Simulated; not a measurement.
TiRh3: several calculations on one system

**1. Vibrations**

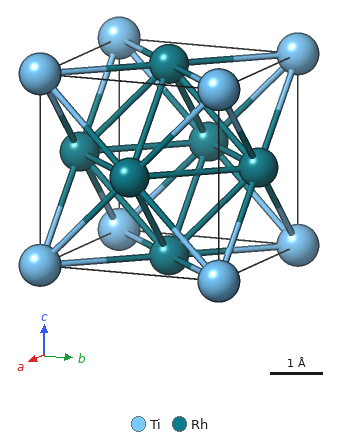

Phonons of solid TiRh3 at 0.98 times its rest volume, space group Pm-3m (No. 221), at the zone centre. A ball-and-stick model of the cell of the calculation, seen slightly off an axis.

Level of theory: DFT PBEsol, scalar-relativistic, plane waves, PAW. (plane-wave cutoff 420 eV; k-point mesh 12 × 12 × 12; occupations fermi dirac; smearing width 0.15 eV; no spin polarisation)

The frequencies depend somewhat on the k-mesh and the smearing.

Question: Which optical modes does it have, at what frequencies, and is it stable there?

Answer: The calculation's cell holds 4 atoms, so there are 9 optical modes, in 3 levels. The optical modes span T₂u + 2T₁u. No level is unstable.

```
level  symmetry  frequency (cm⁻¹)         activity
    1       T₂u               178           silent
    2       T₁u               193  infrared-active
    3       T₁u               238  infrared-active
```

In this calculation the crystal has no gap, so free carriers would screen its infrared response.

The displacement patterns (one member of each degenerate set):

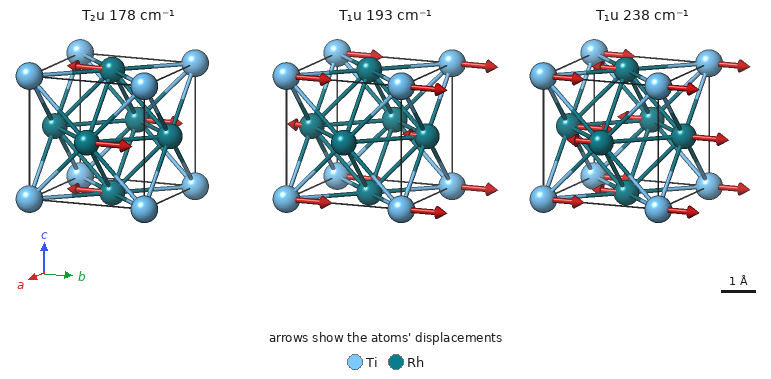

**2. One mode**

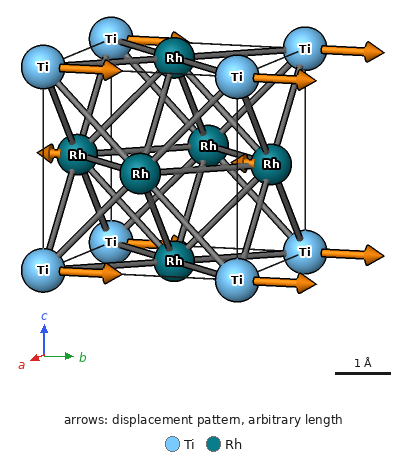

One vibrational mode of solid TiRh₃ at the zone centre. The orange arrows are the displacements of the atoms (eigenvector over the root of the mass), of arbitrary overall length and sign. Style: ball-and-stick. Shown: the cell of the calculation, slightly off an axis.

Method: DFT PBEsol, scalar-relativistic, plane waves, PAW.

Input file:
```yaml
crystal:
  lattice:
    - [3.8022578159, 0.0, 0.0]
    - [0.0, 3.8022578159, 0.0]
    - [0.0, 0.0, 3.8022578159]
  atoms:
    - { symbol: Ti, position: [0.0, 0.0, 0.0] }
    - { symbol: Rh, position: [0.0, 0.5, 0.5] }
    - { symbol: Rh, position: [0.5, 0.0, 0.5] }
    - { symbol: Rh, position: [0.5, 0.5, 0.0] }
basis:
  ecutwfc: 420
kpoints:
  mp_grid: { grid: [12, 12, 12] }
hamiltonian:
  xc: pbesol
scf:
  occupations: { method: fermi_dirac, width: 0.15 }
output:
  eigenvalues: true
phonons:
  method: dfpt
  eigenvectors: true
```

Launched with:
```bash
dft run input.yaml --threads 1 --pin off --max-ram 3072MiB --backend cpu --events-out ev --progress --plain --runs-dir out
```

The frequencies depend somewhat on the k-mesh and the smearing.

Q: Give the symmetry, activity and frequency of this mode.

A: This is the T₁u mode (triply degenerate; one member of the set is drawn) at 182 cm⁻¹, optical level 2 of 3, counted from below, infrared-active by symmetry. All motion is along b; the kinetic energy is shared as Ti 74 %, Rh 26 %. In this calculation the crystal has no gap, so free carriers would screen its infrared response.

**3. Softest mode**

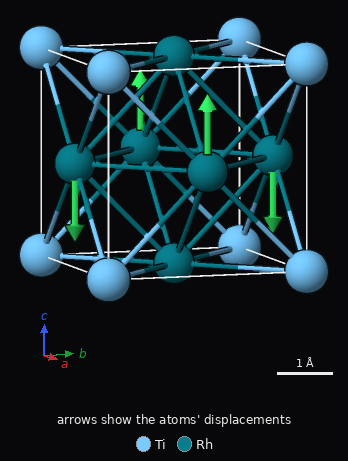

The lowest optical mode of solid TiRh₃ at 1.02 times its rest volume, space group Pm-3m (No. 221), at the zone centre. The green arrows are the displacements of the atoms (eigenvector over the root of the mass), of arbitrary overall length and sign. Style: ball-and-stick. Shown: the cell of the calculation, slightly off an axis.

All numbers below come from DFT PBEsol, scalar-relativistic, plane waves, PAW.

Input file:
```yaml
crystal:
  lattice:
    - [3.827439065, 0.0, 0.0]
    - [0.0, 3.827439065, 0.0]
    - [0.0, 0.0, 3.827439065]
  atoms:
    - { symbol: Ti, position: [0.0, 0.0, 0.0] }
    - { symbol: Rh, position: [0.0, 0.5, 0.5] }
    - { symbol: Rh, position: [0.5, 0.0, 0.5] }
    - { symbol: Rh, position: [0.5, 0.5, 0.0] }
basis:
  ecutwfc: 420
kpoints:
  mp_grid: { grid: [12, 12, 12] }
hamiltonian:
  xc: pbesol
scf:
  occupations: { method: fermi_dirac, width: 0.15 }
output:
  eigenvalues: true
phonons:
  method: dfpt
  eigenvectors: true
```

Run as
```bash
dft run input.yaml --threads 1 --pin off --max-ram 3072MiB --backend cpu --events-out ev --progress --plain --runs-dir out
```

The frequencies depend somewhat on the k-mesh and the smearing.

Is the structure stable against all modes at this point?

Answer. Yes: this softest mode has a real frequency, and so have all others here. That speaks for this wave vector alone: the rest of the zone isn't judged here. This is the T₂u mode (triply degenerate; one member of the set is drawn) at 20.2 meV, the lowest optical level, silent by symmetry (neither infrared- nor Raman-active). The Ti atoms stay at rest; atoms of one kind move against one another, with no net shift of their sublattice.

Timing: 3 timed runs behind this (PBEsol phonon) took 4.6 to 7.1 min of wall time each, on one thread of Arm Neoverse V1 or Arm Neoverse V2. The hosts were shared, so the times are rough. The program was a development build.
